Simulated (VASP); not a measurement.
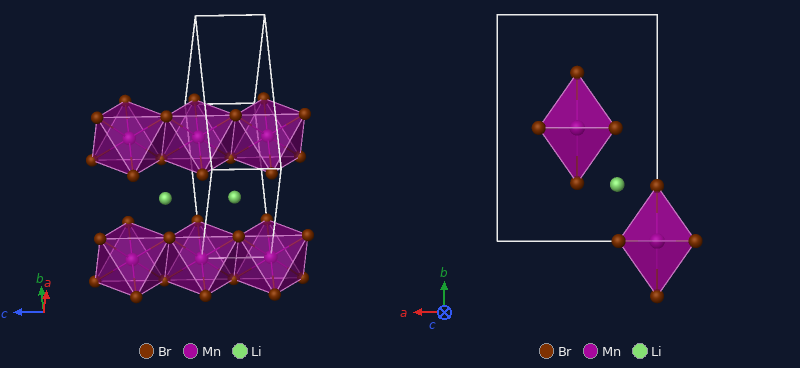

Polyhedra are drawn about Mn (bonds: Br–Mn below 3 Å); other atoms are plain spheres. Two views of the same piece.

Li₂MnBr₄ (space group Cmmm, No. 65): a cell listed in the Materials Project, as set up for an electronic-structure calculation.

Question: What figure surrounds each Mn atom, and what does it share with the other drawn polyhedra?

Answer: Mn: MnBr6 octahedron, sharing edges with two neighbours.

Question: How do these polyhedra hang together as a whole?

Answer: They form chains of edge-sharing octahedra along [001]. Their corner atoms also have Li as close neighbours (those links are not drawn).

Question: How far apart are the centres of linked polyhedra?

Answer: Centre to centre across a shared edge: 3.86 Å.

The PBE single point behind this (7 atoms in its input) needed 3.2 min (wall time) on one MPI rank of Intel Xeon Platinum 8559C (Emerald Rapids). Launch command: `mpirun -np 1 vasp_std > vasp.out`. The host was shared, so the time is rough.
